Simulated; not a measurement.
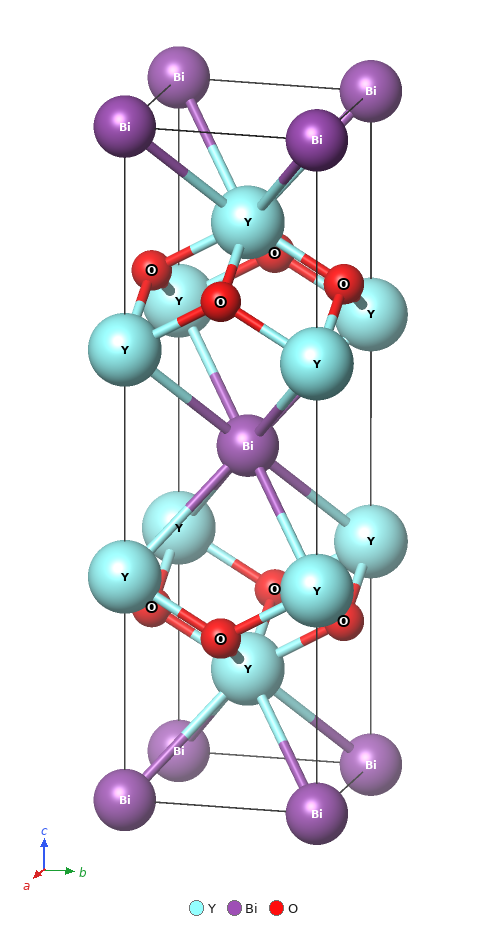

Shown here is a ball-and-stick view of the crystal, taken slightly off an axis. The parallelepiped is the conventional unit cell. Cell: a = 3.87 Å, b = 3.87 Å, c = 13.50 Å, α = 90.00°, β = 90.00°, γ = 90.00°.

Origin of the cell: a structure listed in the Materials Project. Earlier steps of the study may have refined or changed the cell and positions. It went into a calculation with the program.

> Caption:

It has the composition Y$_{2}$BiO$_{2}$. The lattice is body-centred tetragonal and the space group I4/mmm (No. 139). The arrangement is known as ThCr₂Si₂ type. Atoms per cell: 10 (4 Y, 2 Bi, 4 O). Bi is surrounded by eight Y in a distorted cubic arrangement at about 3.6 Å. About every O there are four Y in a distorted tetrahedral arrangement at about 2.2 Å. The bonds build a three-dimensional framework.

Theory: DFT r2SCAN, scalar-relativistic, plane waves, PAW. Numerical settings: plane waves up to 500 eV, k-points about 0.16 Å⁻¹ apart, Gaussian smearing of 0.1 eV, no spin polarisation.

> What is the electronic character?

No gap: in this calculation bands cross the Fermi level.

> Predict the Bader charges.

Y +2.08 e; Bi -1.28 e; O -1.44 e.

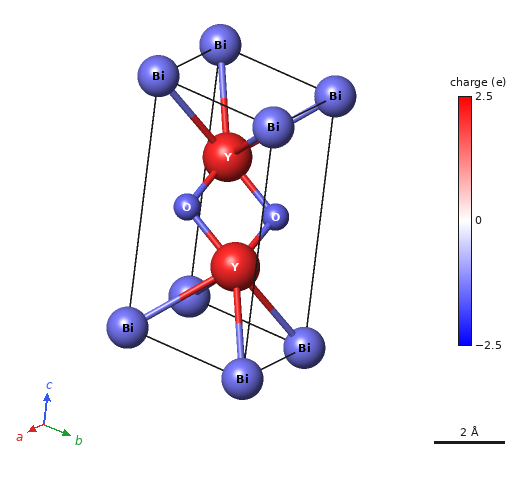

The atoms coloured by those charges. The run's cell of 5 atoms is drawn in a reduced setting, so axes and origin can differ from the first picture.

> Do the forces and the stress vanish for this geometry?

Yes. All forces vanish to within 0.01 eV/Å. The pressure is 0.0 GPa, close to zero.

Run time: the r2SCAN single point behind this (5 atoms in its input) took 3 min (wall time) on one thread (processor not recorded). The program was a development build.
